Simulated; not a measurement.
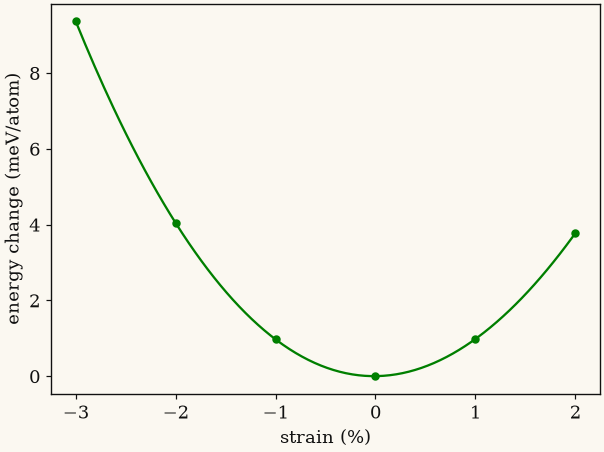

Caption: Energy change against strain for GeI₂, space group P-3m1 (No. 164).

The energy rises on both sides of the starting structure, which is therefore a minimum along this path. The energy change is 9.36 meV/atom at strain −3 % and 3.77 meV/atom at 2 %; the lowest computed point is at strain 0 % (0.00 meV/atom).

Computed with an electronic-structure code: energy, stress and cell of a relaxed crystal along a series of strains, atoms and what the cell freedom names relaxed within the symmetry; plane waves with PAW datasets, Γ-centred k mesh; energies extrapolated to zero smearing. Level: PBE, no spin polarisation.

- wave cutoff: 420 eV
- k mesh: 9×9×4
- occupations: Gaussian
- smearing width: 0.02 eV
- strain kind: biaxial in the ab plane
- cell freedom: length and tilt of c free

Cell as given: a = 4.303 Å, b = 4.303 Å, c = 7.781 Å, α = 90.00°, β = 90.00°, γ = 120.00°; 3 atoms.

Caveats: odd k mesh can miss points on the zone edge; weakly bound, no dispersion correction.

One of the inputs:
```
crystal:
  lattice:
    - [4.3028684213, 0.0, 0.0]
    - [-2.1514342107, 3.726393362, 0.0]
    - [0.0, 0.0, 7.7812007264]
  atoms:
    - { symbol: Ge, position: [0.0, 0.0, 0.0] }
    - { symbol: I, position: [0.3333333333, 0.6666666667, 0.2239533032] }
    - { symbol: I, position: [0.6666666667, 0.3333333333, 0.7760466968] }
basis:
  ecutwfc: 420
kpoints:
  mp_grid: { grid: [9, 9, 4] }
hamiltonian:
  xc: pbe
scf:
  occupations: { method: gaussian, width: 0.02 }
output:
  forces: true
  stress: true
  eigenvalues: true
```

Run as:
```bash
dft run input.yaml --threads 1 --pin off --max-ram 1331MiB --backend cpu --events-out ev --progress --plain --runs-dir out
```

Wall times with 3 atoms in the input: PBE single point, 9.9 s; PBE cell relaxation (5 runs), 39 to 95 s each. They ran on one thread (processor not recorded). Each time covers all that its run computed. The program was a development build.
